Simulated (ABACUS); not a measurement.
**Run report: Tm, geometry relaxation (part 2 of 2)**

The same run, continued: Tm (P6₃/mmc, 2 atoms in the cell); Kohn-Sham DFT of a periodic cell, PBE, PseudoDojo NC SR 0.4.1 PBE standard, lanthanides 3+ (f in core), no spin polarisation (ABACUS 3.10.1); cutoff 680.28 eV, 6×6×4 k-mesh, fermi-dirac of 0.05 eV. The structure derives from an entry of the Crystallography Open Database. It belongs to a series of runs on one base structure; here: strain_along_c = 0.03.

Geometry of the input (Å; fractional positions):
```
3.5375  0.0000  0.0000
-1.7688  3.0636  0.0000
0.0000  0.0000  5.7212
Tm 0.6667  0.3333  0.7500
Tm 0.3333  0.6667  0.2500
```

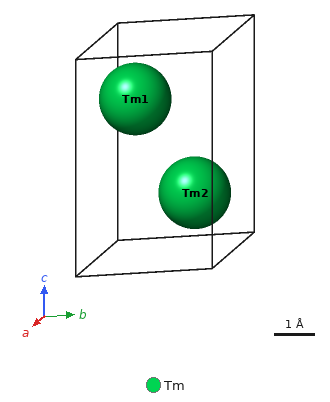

*The structure as given in the input (spheres-only view of the cell of the calculation, seen slightly off an axis; atoms are numbered from 1 in the order of the input).*

### What the program printed, continued
```
 PARALLEL PW FOR WAVE FUNCTIONS
     PROC   COLUMNS(POT)             PW
        1            199           3669
 --------------- sum -------------------
        1            199           3669

 SETUP NONLOCAL PSEUDOPOTENTIALS IN PLANE WAVE BASIS
 Tm non-local projectors:
 projector 1 L=0
 projector 2 L=0
 projector 3 L=1
 projector 4 L=1
 projector 5 L=2
 projector 6 L=2
 projector 7 L=3
      TOTAL NUMBER OF NONLOCAL PROJECTORS = 50

 Init Non-Local PseudoPotential table :
 Init Non-Local-Pseudopotential done.

                                     npwx = 2539

 Make real space PAO into reciprocal space.
       max mesh points in Pseudopotential = 1001
     dq(describe PAO in reciprocal space) = 0.01
                                    max q = 853

 number of pseudo atomic orbitals for Tm is 4
WARNING: norm of atomic wavefunction # 3 of atomic type Tm is 0.999076, renormalized
WARNING: norm of atomic wavefunction # 4 of atomic type Tm is 0.999486, renormalized

 -------------------------------------------
 SELF-CONSISTENT
 -------------------------------------------
                                 init_chg = atomic

 PW ALGORITHM --------------- ION=   1  ELEC=   1--------------------------------
 Notice: Threshold on eigenvalues was too large.
 hsover_error=0.22 > DRHO=0.0136248
 Origin diag ethr = 0.01
 New diag ethr = 6.19308e-05

 Density error is 0.01370252192
                          Error Threshold = 6.19308261893e-05
----------------------------------------------------------
     Energy           Rydberg                 eV
----------------------------------------------------------
 E_KohnSham     -183.4378318803      -2495.7997423388
 E_Harris       -184.2128168862      -2506.3439542826
 E_Fermi        0.7329122579         9.9717828414
----------------------------------------------------------

 PW ALGORITHM --------------- ION=   1  ELEC=   2--------------------------------

 Density error is 0.00105822315465
                          Error Threshold = 6.22841905455e-05
----------------------------------------------------------
     Energy           Rydberg                 eV
----------------------------------------------------------
 E_KohnSham     -183.4389942402      -2495.8155570565
 E_Harris       -183.5713592640      -2497.6164755952
 E_Fermi        0.7269702628         9.8909378509
----------------------------------------------------------

 PW ALGORITHM --------------- ION=   1  ELEC=   3--------------------------------

 Density error is 3.76171583447e-05
                          Error Threshold = 4.8101052484e-06
----------------------------------------------------------
     Energy           Rydberg                 eV
----------------------------------------------------------
 E_KohnSham     -183.4390650313      -2495.8165202186
 E_Harris       -183.4416846253      -2495.8521616226
 E_Fermi        0.7257842568         9.8748014109
----------------------------------------------------------

 PW ALGORITHM --------------- ION=   1  ELEC=   4--------------------------------

 Density error is 3.74555744011e-07
                          Error Threshold = 1.70987083385e-07
----------------------------------------------------------
     Energy           Rydberg                 eV
----------------------------------------------------------
 E_KohnSham     -183.4390710550      -2495.8166021749
 E_Harris       -183.4363330190      -2495.7793492834
 E_Fermi        0.7257227282         9.8739642715
----------------------------------------------------------

 PW ALGORITHM --------------- ION=   1  ELEC=   5--------------------------------

 Density error is 7.61052476248e-08
                          Error Threshold = 1.70252610914e-09
----------------------------------------------------------
     Energy           Rydberg                 eV
----------------------------------------------------------
 E_KohnSham     -183.4390711423      -2495.8166033626
 E_Harris       -183.4380291680      -2495.8024265750
 E_Fermi        0.7257454516         9.8742734389
----------------------------------------------------------

 PW ALGORITHM --------------- ION=   1  ELEC=   6--------------------------------

 Density error is 4.61630468292e-09
                          Error Threshold = 3.45932943749e-10
----------------------------------------------------------
     Energy           Rydberg                 eV
----------------------------------------------------------
 E_KohnSham     -183.4390711476      -2495.8166034352
 E_KS(sigma->0) -183.4379247976      -2495.8010065433
 E_Harris       -183.4393262533      -2495.8200743260
 E_band         -22.6695662560       -308.4352722702
 E_one_elec     -46.5754217714       -633.6911228440
 E_Hartree      27.3736247576        372.4372716172
 E_xc           -46.5005375288       -632.6722704542
 E_Ewald        -117.7344439051      -1601.8592879704
 E_entropy(-TS) -0.0022927000        -0.0311937839
 E_descf        0.0000000000         0.0000000000
 E_exx          0.0000000000         0.0000000000
 E_Fermi        0.7257655253         9.8745465557
----------------------------------------------------------

 charge density convergence is achieved
 final etot is -2495.8166034 eV
 EFERMI = 9.8745465557 eV

 STATE ENERGY(eV) AND OCCUPATIONS    NSPIN == 1
 1/6 kpoint (Cartesian) = 0.0000 0.0000 0.0000 (2539 pws)
       1       -42.8073      0.0138889
       2       -42.7734      0.0138889
       3       -15.8650      0.0138889
       4       -15.4410      0.0138889
       5       -15.4410      0.0138889
       6       -15.3697      0.0138889
       7       -15.3697      0.0138889
       8       -15.3519      0.0138889
       9        4.22106      0.0138889
      10        7.47592      0.0138889
      11        10.3846    5.15531e-07
      12        11.8964    3.81112e-20
      13        11.8964    3.81112e-20
      14        11.9658    9.51941e-21
      15        12.5225    1.38885e-25

 2/6 kpoint (Cartesian) = -0.047114 0.027201 0.0000 (2513 pws)
       1       -42.8002      0.0833333
       2       -42.7702      0.0833333
       3       -15.8217      0.0833333
       4       -15.5349      0.0833333
       5       -15.4706      0.0833333
       6       -15.4666      0.0833333
       7       -15.3845      0.0833333
       8       -15.3698      0.0833333
       9        4.85582      0.0833333
      10        8.10861      0.0833333
      11        9.96080      0.0126013
      12        10.8622    2.19810e-10
      13        11.8068    1.37268e-18
      14        12.4623    2.77736e-24
      15        12.5144    9.81127e-25

 3/6 kpoint (Cartesian) = -0.094229 0.054403 0.0000 (2493 pws)
       1       -42.7846      0.0833333
       2       -42.7650      0.0833333
       3       -15.7235      0.0833333
       4       -15.7179      0.0833333
       5       -15.6486      0.0833333
       6       -15.5263      0.0833333
       7       -15.4236      0.0833333
       8       -15.4167      0.0833333
       9        6.43580      0.0833333
      10        8.89814      0.0833333
      11        9.25567      0.0833330
      12        9.99598     0.00675149
      13        11.3609    1.02449e-14
      14        11.5507    2.30194e-16
      15        11.9808    4.22885e-20

 4/6 kpoint (Cartesian) = 0.14134 0.24481 0.0000 (2490 pws)
       1       -42.7752      0.0416667
       2       -42.7640      0.0416667
       3       -15.8169      0.0416667
       4       -15.7348      0.0416667
       5       -15.6413      0.0416667
       6       -15.5531      0.0416667
       7       -15.4753      0.0416667
       8       -15.4338      0.0416667
       9        7.71218      0.0416667
      10        8.49643      0.0416667
      11        8.94722      0.0416667
      12        9.65881      0.0411169
      13        11.2143    9.60312e-14
      14        11.7008    5.71371e-18
      15        11.9469    4.16305e-20

 5/6 kpoint (Cartesian) = -0.047114 0.081604 0.0000 (2499 pws)
       1       -42.7887      0.0833333
       2       -42.7661      0.0833333
       3       -15.7476      0.0833333
       4       -15.6370      0.0833333
       5       -15.6271      0.0833333
       6       -15.5034      0.0833333
       7       -15.4355      0.0833333
       8       -15.4066      0.0833333
       9        5.99298      0.0833333
      10        9.06851      0.0833333
      11        9.47496      0.0833052
      12        10.0003     0.00623096
      13        11.2154    1.88146e-13
      14        11.5824    1.22140e-16
      15        12.2148    3.92406e-22

 6/6 kpoint (Cartesian) = 0.14134 0.19041 0.0000 (2485 pws)
       1       -42.7753       0.166667
       2       -42.7640       0.166667
       3       -15.7677       0.166667
       4       -15.7002       0.166667
       5       -15.6426       0.166667
       6       -15.5874       0.166667
       7       -15.4882       0.166667
       8       -15.4739       0.166667
       9        7.69288       0.166667
      10        9.10300       0.166667
      11        9.10758       0.166667
      12        9.59973       0.165986
      13        11.1258    2.25705e-12
      14        11.4778    1.97914e-15
      15        11.7756    5.12654e-18

------------------------------------------------------------------------------------------
 TOTAL-FORCE (eV/Angstrom)
------------------------------------------------------------------------------------------
                       Tm1         0.0000000000         0.0000000000         0.0000000000
                       Tm2         0.0000000000         0.0000000000         0.0000000000
------------------------------------------------------------------------------------------

----------------------------------------------------------------
 TOTAL-STRESS (KBAR)
----------------------------------------------------------------
        -8.8548367992        -0.0000000000        -0.0000000000
         0.0000000000        -8.8548367992        -0.0000000000
         0.0000000000        -0.0000000000       -38.1552879600
----------------------------------------------------------------
 TOTAL-PRESSURE: -18.621654 KBAR

 --------------------------------------------
 !FINAL_ETOT_IS -2495.8166034352389033 eV
 --------------------------------------------
```

### Standard output
```
ABACUS v3.10.1

               Atomic-orbital Based Ab-initio Computation at UStc

 UNIFORM GRID DIM        : 32 * 32 * 50
 UNIFORM GRID DIM(BIG)   : 32 * 32 * 50
 ---------------------------------------------------------
 Self-consistent calculations for electrons
 ---------------------------------------------------------
 SPIN    KPOINTS         PROCESSORS  THREADS
 1       21              4           4
 ---------------------------------------------------------
 Use plane wave basis
 ---------------------------------------------------------
 ELEMENT NATOM       XC
 Tm      2
 ---------------------------------------------------------
 Initial plane wave basis and FFT box
 ---------------------------------------------------------
 -------------------------------------------
 SELF-CONSISTENT :
 -------------------------------------------
 START CHARGE      : atomic
 ITER       ETOT/eV          EDIFF/eV         DRHO
 DA1     -2.49579974e+03   0.00000000e+00   1.3703e-02
 DA2     -2.49581556e+03  -1.58147177e-02   1.0582e-03
 DA3     -2.49581652e+03  -9.63162158e-04   3.7617e-05
 DA4     -2.49581660e+03  -8.19562861e-05   3.7456e-07
 DA5     -2.49581660e+03  -1.18773154e-06   7.6105e-08
 DA6     -2.49581660e+03  -7.25981447e-08   4.6163e-09
----------------------------------------------------------------
 TOTAL-STRESS (KBAR)
----------------------------------------------------------------
        -8.8548367992        -0.0000000000        -0.0000000000
         0.0000000000        -8.8548367992        -0.0000000000
         0.0000000000        -0.0000000000       -38.1552879600
----------------------------------------------------------------
 TOTAL-PRESSURE: -18.621654 KBAR
```
